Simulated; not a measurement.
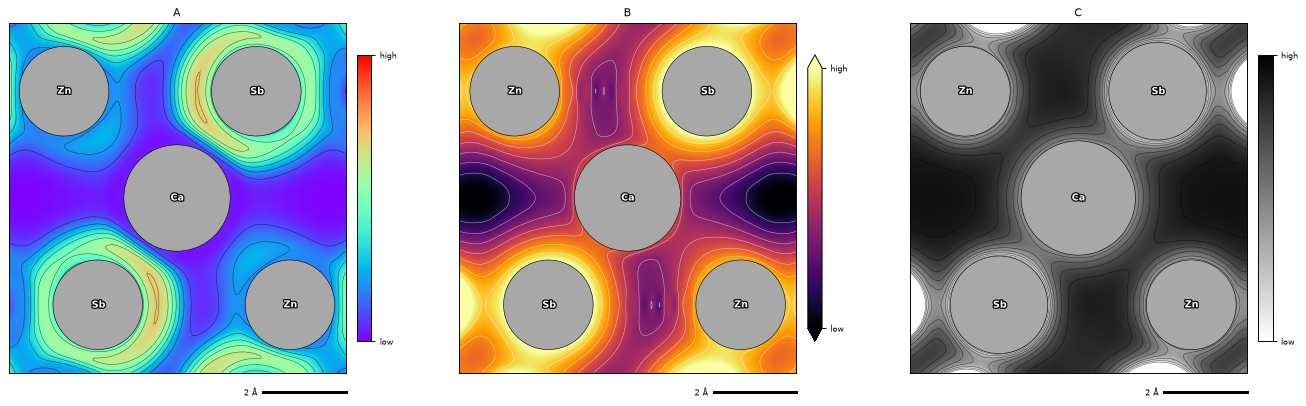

CaZn$_{2}$Sb$_{2}$: 3 fields on the (110) plane of the conventional cell, with unlabelled colour scales. Grey discs cover the atomic cores.

Space group P-3m1.

Computed with an electronic-structure code, DFT PBE, scalar-relativistic, plane waves, PAW.

Input

```
crystal:
  lattice:
    - [4.44099998, 0.0, 0.0]
    - [-2.22049999, 3.8460188, 0.0]
    - [0.0, 0.0, 7.46400023]
  atoms:
    - { symbol: Ca, position: [0.0, 0.0, 0.0] }
    - { symbol: Zn, position: [0.33333333, 0.66666667, 0.63069999] }
    - { symbol: Zn, position: [0.66666667, 0.33333333, 0.36930001] }
    - { symbol: Sb, position: [0.33333333, 0.66666667, 0.25709999] }
    - { symbol: Sb, position: [0.66666667, 0.33333333, 0.74290001] }
basis:
  ecutwfc: 420
kpoints:
  mp_grid: { grid: [12, 12, 4] }
hamiltonian:
  xc: pbe
scf:
  occupations: { method: gaussian, width: 0.1 }
output:
  forces: true
  stress: true
  eigenvalues: true
  write_density: true
  write_potential: true
  elf: true
  volumetric_format: npy
relax:
  adjacent_minimum: "off"
  f_tol: 0.01
  max_steps: 80
  cell: { stress_tol: 0.05 }
```

Launched as:

```sh
dft run input.yaml --threads 1 --pin off --max-ram 2560MiB --backend cpu --events-out ev --progress --plain --runs-dir out
```

Below, planes, directions and counts refer to the conventional cell (a = 4.49 Å, b = 4.49 Å, c = 7.48 Å, α = 90.00°, β = 90.00°, γ = 120.00°).

The fields are those of the relaxed geometry.

Which field does each panel show? The fields are: electron localisation function, electrostatic potential energy of an electron and valence pseudo-density.

Panel A: electron localisation function. Panel B: valence pseudo-density. Panel C: electrostatic potential energy of an electron (low next to the atoms, rising into the space between them). From the grid: Ca–Sb (3.23 Å): ρ is about 0.15 e/Å³ halfway, with its minimum of 0.12 e/Å³ about 1.4 Å from Ca; the ELF peaks at about 0.65 in the valence shell of Sb, 1.4 Å from its nucleus, and is about 0.45 at the midpoint.

Time and hardware: the PBE cell relaxation behind this (5 atoms in its input) took 2 min (wall time) on one thread of Arm Neoverse V1, with a peak memory of 0.57 GiB. The host was shared with other jobs. The program was a development build.
